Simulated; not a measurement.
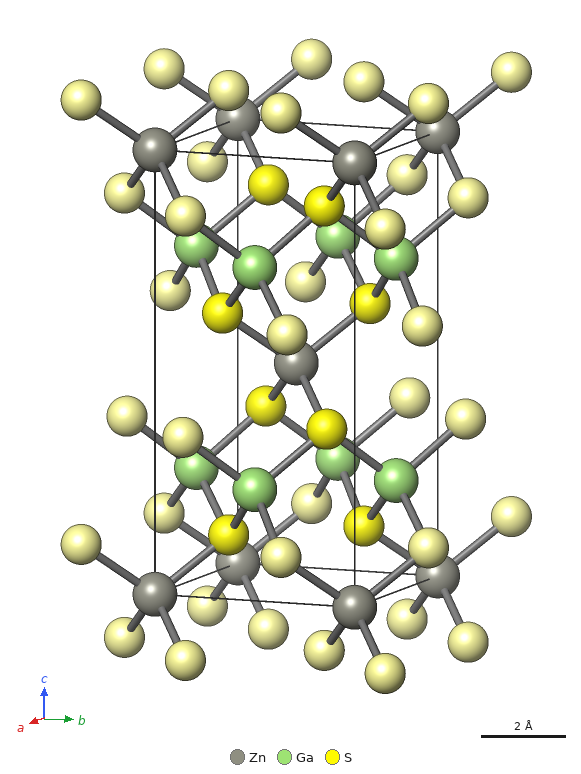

The figure gives a ball-and-stick picture of the atoms, viewed slightly off an axis. The wireframe shows the conventional unit cell. Atoms just outside the outline that bond to atoms inside are added, in fainter colours.

ZnGa$_{2}$S$_{4}$, space group I-42m (No. 121), a = 5.192 Å, b = 5.192 Å, c = 10.798 Å, α = 90.00°, β = 90.00°, γ = 90.00°. Source of the structure: a structure listed in the Materials Project. Earlier steps of the study, as a rule a relaxation of our own, may have changed the cell and positions, so they can lie some per cent off the listed ones. It went into a calculation with the program.

This one geometry was computed with an electronic-structure code (DFT, plane waves, PAW) at five levels of theory: PBE0, PBE, HSE06, PBE with spin-orbit coupling and r2SCAN. It was relaxed beforehand with r2SCAN.

Q: Which level gives the highest pressure at this volume, and what does that say about its equilibrium volume?

A: Highest: PBE (2.4 GPa) and PBE with spin-orbit coupling (2.4 GPa), which points to the largest equilibrium volume. Lowest, with the smallest volume: PBE0 (0.5 GPa) and r2SCAN (0.0 GPa). Levels within 0.5 GPa of each other can't be told apart.

Q: How does the band gap change with the level of theory?

A: PBE with spin-orbit coupling: a gap of 1.98 eV, direct; PBE: a gap of 2.01 eV, direct; r2SCAN: a gap of 2.49 eV, direct; HSE06: a gap of 3.13 eV, direct; PBE0: a gap of 3.80 eV, direct.

Q: Collect the results in a table.

A:
| level | cutoff (eV) | k-mesh of the run's cell | gap (eV) | pressure (GPa) |
| --- | --- | --- | --- | --- |
| PBE0 | 420 | 4×4×4 | 3.80 | 0.5 |
| PBE | 420 | 8×8×8 | 2.01 | 2.4 |
| HSE06 | 420 | 4×4×4 | 3.13 | 0.7 |
| PBE with spin-orbit coupling | 420 | 8×8×8 | 1.98 | 2.4 |
| r2SCAN | 500 | 8×8×8 | 2.49 | 0.0 |

Gaps are taken on the k-mesh, the band path or extra points of each run.

Cost: 5 timed runs behind this (inputs of 7 atoms) took 16 s to 2.4 min of wall time each (median 86 s), on 4 threads of Arm Neoverse V1. Of these: PBE band structure, 16 s; r2SCAN single point, 25 s; HSE06 single point, 2.3 min; PBE0 single point, 2.4 min. Launch command: `dft run input.yaml --threads 4 --pin off --max-ram 5529MiB --backend cpu --events-out ev --progress --plain --runs-dir out`. This isn't a like-for-like benchmark. The hosts were shared, and the program was a development build.
